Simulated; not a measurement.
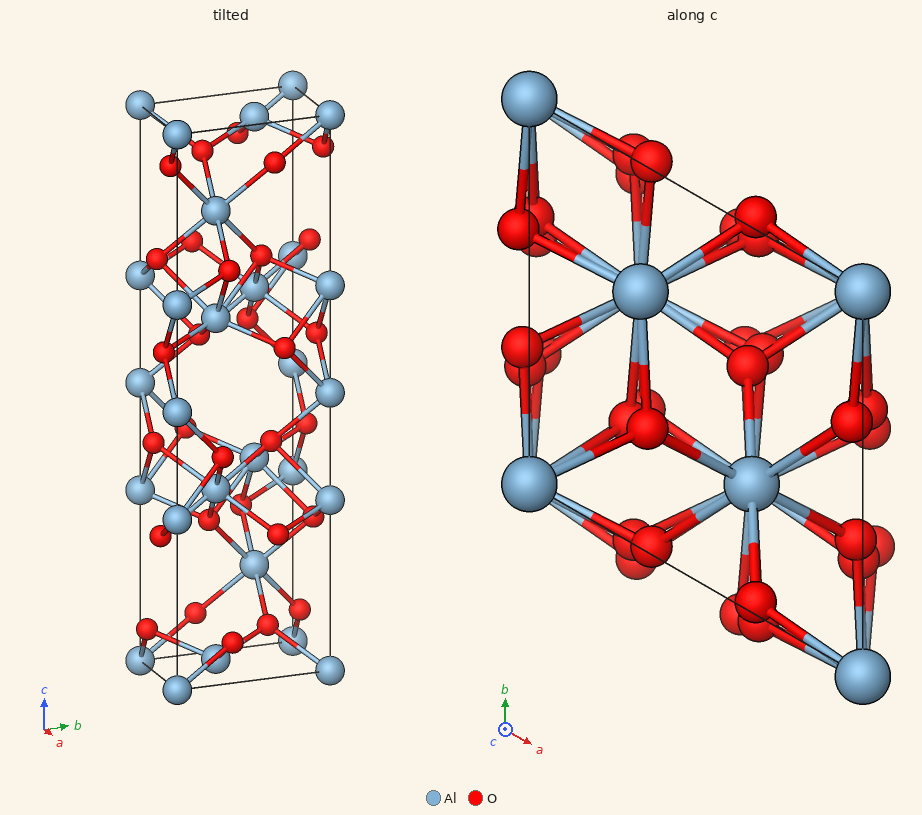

An orthographic ball-and-stick view of the structure, slightly off an axis and along the c axis. The wireframe shows the conventional unit cell.

Al2O3, space group R-3 (No. 148), a = 4.802 Å, b = 4.802 Å, c = 13.405 Å, α = 90.00°, β = 90.00°, γ = 120.00°. Its origin is a structure listed in the Materials Project. Earlier steps of the study may have refined or changed the cell and positions. It was run through an electronic-structure code as a DFT input.

This one geometry was computed with an electronic-structure code (DFT, plane waves, PAW) at four levels of theory: PBE0, PBE, HSE06 and r2SCAN. It was relaxed beforehand with r2SCAN.

**Which level gives the highest pressure at this volume, and what does that say about its equilibrium volume?**

Highest: PBE (7.3 GPa), which points to the largest equilibrium volume. Lowest, with the smallest volume: PBE0 (-0.8 GPa) and HSE06 (-0.8 GPa). Levels within 0.5 GPa of each other can't be told apart.

**How does the band gap change with the level of theory?**

PBE: a gap of 6.03 eV, indirect; r2SCAN: a gap of 6.89 eV, indirect; HSE06: a gap of 7.88 eV, indirect; PBE0: a gap of 8.63 eV, indirect.

**Collect the results in a table.**

| level | cutoff (eV) | k-mesh of the run's cell | gap (eV) | pressure (GPa) |
| --- | --- | --- | --- | --- |
| PBE0 | 420 | 4×4×4 | 8.63 | -0.8 |
| PBE | 420 | 6×6×6 | 6.03 | 7.3 |
| HSE06 | 420 | 4×4×4 | 7.88 | -0.8 |
| r2SCAN | 500 | 6×6×6 | 6.89 | 0.0 |

Gaps are taken on the k-mesh or band path of each run.

Wall-clock times with 10 atoms in the input: PBE band structure, 3.5 s; r2SCAN single point, 6.4 s; PBE0 single point, 53 s; HSE06 single point, 65 s. They ran on 4 threads of Arm Neoverse V2. Launch command: `dft run input.yaml --threads 4 --pin off --max-ram 6451MiB --backend cpu --events-out ev --progress --plain --runs-dir out`. This isn't a like-for-like benchmark. The hosts were shared with other jobs. The program was a development build.
